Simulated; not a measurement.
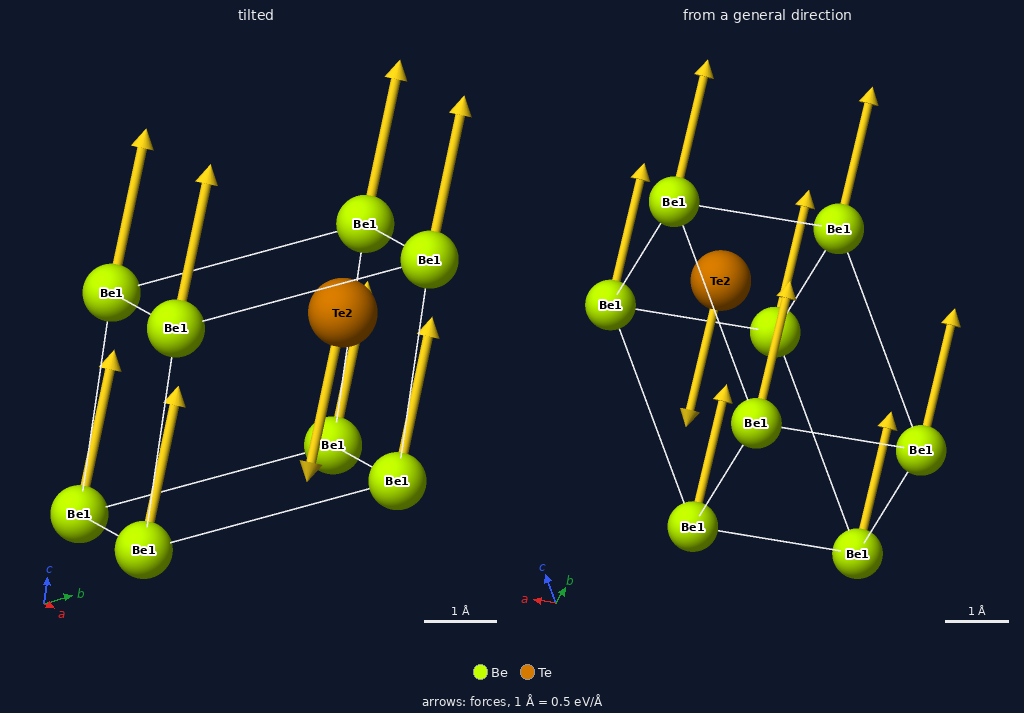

The image is a spheres-only drawing of a crystal, viewed slightly off an axis and from a general direction. One simulation cell is outlined, and atoms on its boundary appear in each equivalent place. The arrows are the computed forces on the atoms.

System: BeTe. Electronic-structure method: DFT PBE, scalar-relativistic, plane waves, PAW. Parameters: an energy cutoff of 420 eV, k-grid 8×8×8, Gaussian smearing of 0.02 eV, no spin polarisation.

> Are the forces small enough to call this converged?

No. The atoms still feel forces of up to about 0.99 eV/Å, far above a usual threshold of 0.01 to 0.03 eV/Å.

> On which atom is the force largest?

Be1 and Te2, about 0.99 eV/Å.

The model was built from a structure as deposited in the Crystallography Open Database. The cell was then strained or its atoms displaced on purpose. It went into a calculation with the program.

Run time: the PBE single point behind this (2 atoms in its input) took 35 s of wall time on one thread (processor not recorded). The command was `dft run input.yaml --threads 1 --pin off --max-ram 1331MiB --backend cpu --events-out ev --progress --plain --runs-dir out`. The program was a development build.
